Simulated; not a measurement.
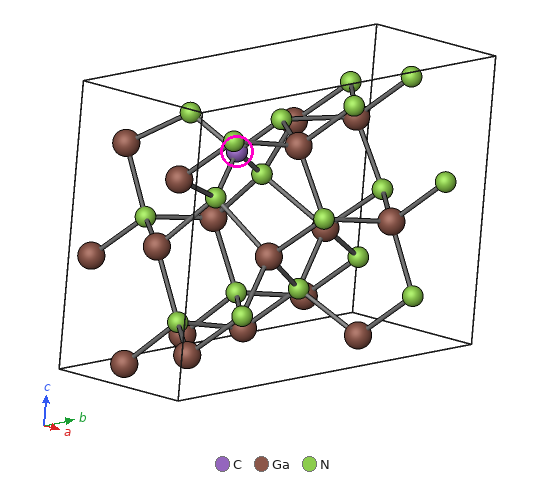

View slightly off an axis, drawn as a ball-and-stick model. Thin lines show the simulation cell, with boundary atoms drawn in all their periodic places.

The cell measures a = 7.653 Å, b = 7.653 Å, c = 7.653 Å, α = 78.22°, β = 78.22°, γ = 78.22°.

The composition is Ga17CN18.

Question: To which lattice type does it belong?

Answer: Rhombohedral (trigonal R) lattice; the crystal system is trigonal.

Question: What is Ga bonded to?

Answer: Each Ga has four N in a distorted tetrahedral arrangement at about 1.9 to 2.1 Å.

Question: How far does the bonding extend?

Answer: The bonds build a three-dimensional framework.

The model was built from a structure listed in the Materials Project, repeated into a supercell with a point defect put in. The atoms were relaxed in a fixed cell with DFT PBE, scalar-relativistic, plane waves, PAW.

Timing: the PBE relaxation behind this (36 atoms in its input) needed 2.1 min (wall time) on 8 threads of Arm Neoverse V1, with a peak memory of 1.8 GiB. The host was shared, and the program was a development build.
